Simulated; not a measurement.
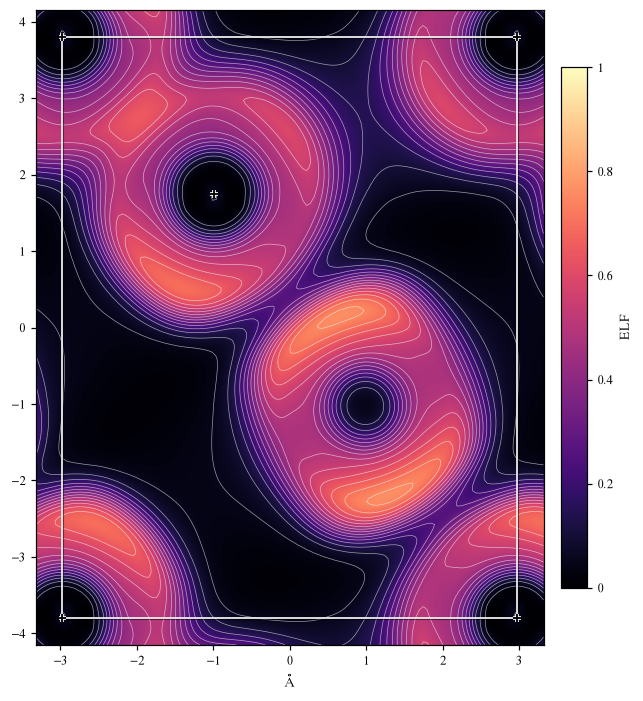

The ELF on a plane through atoms (crosses mark nuclei in the plane).

All numbers below come from DFT, r2SCAN, PAW with the program's default frozen-core files, scalar-relativistic; relaxation of cell and atoms.

Candidates:
A. Te, a = 4.39 Å, b = 4.39 Å, c = 5.94 Å, α = 90.00°, β = 90.00°, γ = 120.00°. Space group P3₁21.
B. GaN, a = 4.43 Å, b = 4.43 Å, c = 4.43 Å, α = 90.00°, β = 90.00°, γ = 90.00°. Space group F-43m; a cell that goes back to a database of computed crystals (as listed there, or changed since), not necessarily the ambient phase; computed pressure about 10 GPa in this cell.

**Which candidate gave the map?**

Candidate A: Te on the (110) plane of the conventional cell, which holds Te. Te–Te (2.85 Å): the ELF peaks at about 0.65 between the atoms.

Of two timed runs behind this (r2SCAN relaxation; inputs of 2 to 3 atoms), the shorter needed 14 s of wall time and the longer 1.8 min, on one thread of Arm Neoverse V1. The hosts were shared with other jobs. The program was a development build.
